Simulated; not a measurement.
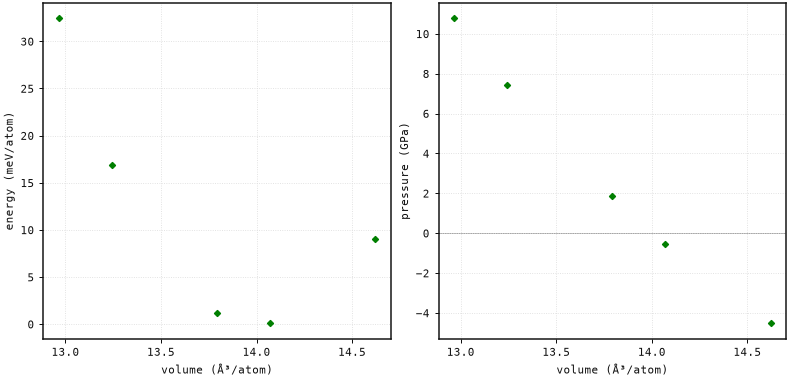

The picture above shows the energy and pressure against volume for Cu₃N, space group Pm-3m (No. 221).

Cell as given: a = 3.807 Å, b = 3.807 Å, c = 3.807 Å, α = 90.00°, β = 90.00°, γ = 90.00°; 4 atoms.

Calculation: plane-wave DFT, no spin polarisation; energies at scaled volumes of the given cell, shape and fractions fixed, counted from the fit's minimum, third-order Birch-Murnaghan fit. Level: PBE.

k mesh 7×7×7; occupations Fermi–Dirac; smearing width 0.05 eV; potentials built-in PAW; wave cutoff 420 eV; density cutoff 1680 eV.

The points at volume 13.52 Å³/atom and 14.35 Å³/atom are left out of the plot. What values does the calculation give there?

```
volume (Å³/atom)  energy (meV/atom)  pressure (GPa)
           13.52               6.59            4.49
           14.35               2.87           -2.63
```

Timing: a run of the PBE equation of state behind this (4 atoms in its input) needed 14 s of wall time on one thread of Intel Xeon at 2.3 GHz. The host was shared, so the time is rough. The program was a development build.
